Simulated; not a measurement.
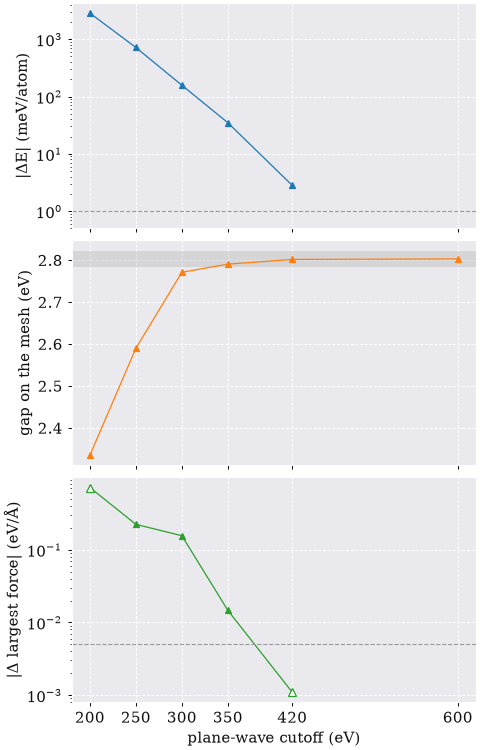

Convergence test: the plane-wave cutoff (density cutoff scaled with it) is varied and all else is held.
Al₃GaN₄ (P1, 8 atoms in the cell); the program, DFT PBE, scalar-relativistic, plane waves, PAW; 6×8×4 k-mesh, Gaussian smearing of 0.02 eV.
ΔE is the free energy less its value at the largest setting, 600 eV.
Dashed lines or grey bands mark the tolerance: 1 meV/atom, 0.02 eV and 0.005 eV/Å.
On logarithmic panels, open markers lie below the reference value and filled ones above.
The atoms sit off their equilibrium sites.

Q: From which setting is the free energy converged to 1 meV/atom?

A: The free energy at the last setting but one, 420 eV, is still more than 1 meV/atom from the largest setting's value, so the scan doesn't show it converged. It is off by 2900 meV/atom at 200 eV, 160 meV/atom at 300 eV and 2.8 meV/atom at 420 eV (always above it). The smaller bases give higher energies, which fall towards the limit as the basis grows.

Q: And the gap on the mesh, to 0.02 eV?

A: The gap on the mesh is within 0.02 eV of the largest setting's value from 350 eV on. It is 2.34 eV at 200 eV, 2.59 eV at 250 eV, 2.77 eV at 300 eV and 2.80 eV at 600 eV.

Q: And the largest force, to 0.005 eV/Å?

A: The largest force is within 0.005 eV/Å of the largest setting's value from 420 eV on. It is off by 0.71 eV/Å at 200 eV, 0.16 eV/Å at 300 eV and 0.015 eV/Å at 350 eV.

Cost: 6 timed runs behind this (PBE single point; inputs of 8 atoms) took 13 to 42 s of wall time each (median 19 s), on 2 threads of Intel Xeon at 2.5 GHz (Skylake/Cascade Lake). Launch command: `dft run input.yaml --threads 2 --pin off --max-ram 5120MiB --backend cpu --events-out ev --progress --plain --runs-dir out`. The hosts were shared, so the times are rough. The program was a development build.
